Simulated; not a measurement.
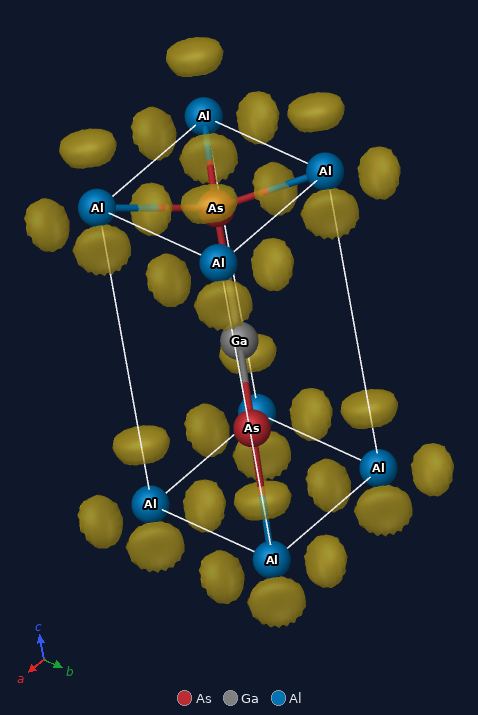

The picture shows: AlGaAs₂. Isosurface of the electron localisation function at 0.85 (yellow), seen at an oblique angle. Core shells and regions of very low density are left out. Sticks mark near contacts.

Space group P1; a structure from a database of computed crystals, not necessarily the ambient phase; changed on purpose from its base cell (atoms moved at random by about 0.05 A); not relaxed (largest force 0.9 eV/Å); computed pressure about 3 GPa in this cell.

Computed with Kohn-Sham DFT of a periodic cell, PBE, built-in PAW.

In a PAW calculation such maps are meaningful between the atoms, not at the nuclei.

Question: Describe the localisation domains.

Answer: The ELF exceeds this value in four regions between bonded Al–As atoms (shared pairs), counted in one cell of 4 atoms. Regions shared between cells count once.

Values along the shortest contacts:
Ga–As (2.37 Å): the ELF peaks at about 0.75 between the atoms; a covalent bond. Al–As (2.41 Å): the ELF peaks at about 0.95 between the atoms; a shared electron pair.

Cost: the PBE single point behind this (4 atoms in its input) took 39 s of wall time on 2 threads of Arm Neoverse V2, with a peak memory of 0.72 GiB. Command: `dft run input.yaml --threads 2 --pin off --max-ram 5120MiB --backend cpu --events-out ev --progress --plain --runs-dir out`. The host was shared with other jobs. The program was a development build.
